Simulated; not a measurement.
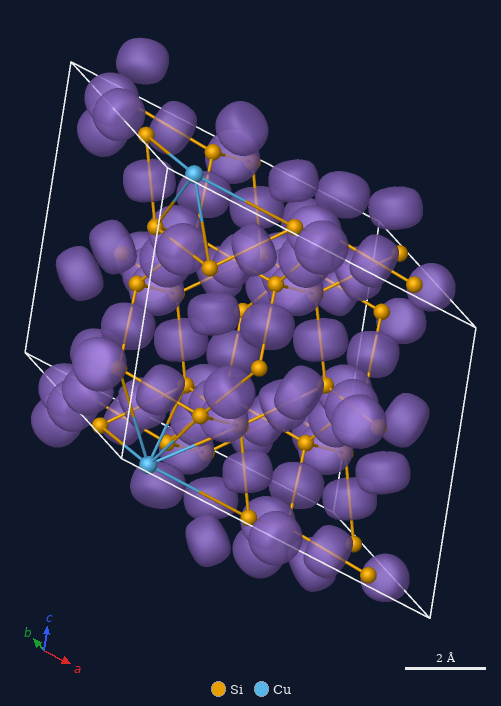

CuSi32 (cell with a defect). Isosurface of the electron localisation function at 0.8 (purple), seen slightly off an axis. Core shells and regions of very low density are left out. Sticks mark near contacts.

The program warned that a starting moment wasn't kept; spin-polarised, but the moments vanished.

All numbers below come from an electronic-structure code, DFT PBE, scalar-relativistic, plane waves, PAW.

In a PAW calculation such maps are meaningful between the atoms, not at the nuclei.

```
Si Cu
1.0
     0.00000   -6.67061    6.36502
     0.00000    6.67061    6.36502
    -7.70256    0.00000   -6.36502
Si Cu
32 1
Direct
  0.48990 0.32432 0.75096
  0.73955 0.57398 0.25027
  0.11553 0.44840 0.50093
  0.61488 0.94770 0.49958
  0.98866 0.82089 0.74878
  0.86234 0.19846 0.00025
  0.36554 0.69793 0.00026
  0.24074 0.07268 0.25279
  0.70086 0.36623 0.50408
  0.94610 0.61781 0.00063
  0.32400 0.49135 0.25125
  0.82219 0.98928 0.24998
  0.19726 0.86283 0.49735
  0.07297 0.24043 0.74927
  0.57242 0.73956 0.75048
  0.44831 0.11471 0.00065
  0.67662 0.51096 0.75096
  0.92627 0.76062 0.25028
  0.30247 0.63536 0.50095
  0.80181 0.13463 0.49955
  0.17766 0.01007 0.74900
  0.05177 0.38761 0.00024
  0.55225 0.88465 0.00025
  0.42968 0.26179 0.25256
  0.88429 0.54975 0.49712
  0.13584 0.80219 0.00066
  0.51061 0.67776 0.25003
  0.00982 0.17717 0.25125
  0.38785 0.05312 0.50431
  0.26080 0.42799 0.75046
  0.75877 0.92622 0.74928
  0.63257 0.30451 0.00063
  0.12537 0.12449 0.00155
```

Where are the electrons localised?

The ELF exceeds this value in 64 regions between bonded Si–Si atoms, counted in one cell of 33 atoms. Any copies at cell faces, edges or corners count once. Along the contacts the grid gives the following. Si–Si (2.35 Å): the ELF peaks at about 0.95 between the atoms. Cu–Si (2.53 Å): the ELF peaks at about 0.55 in the valence shell of Si, 0.9 Å from its nucleus, and is about 0.35 at the midpoint.

Timing: a run of the PBE relaxation behind this (33 atoms in its input) needed 3.1 min on 4 threads of Arm Neoverse V2, with a peak memory of 1.8 GiB. The command was `dft run input.yaml --threads 4 --pin off --max-ram 10240MiB --backend cpu --events-out ev --progress --plain --runs-dir out`. The host was shared with other jobs. The program was a development build.
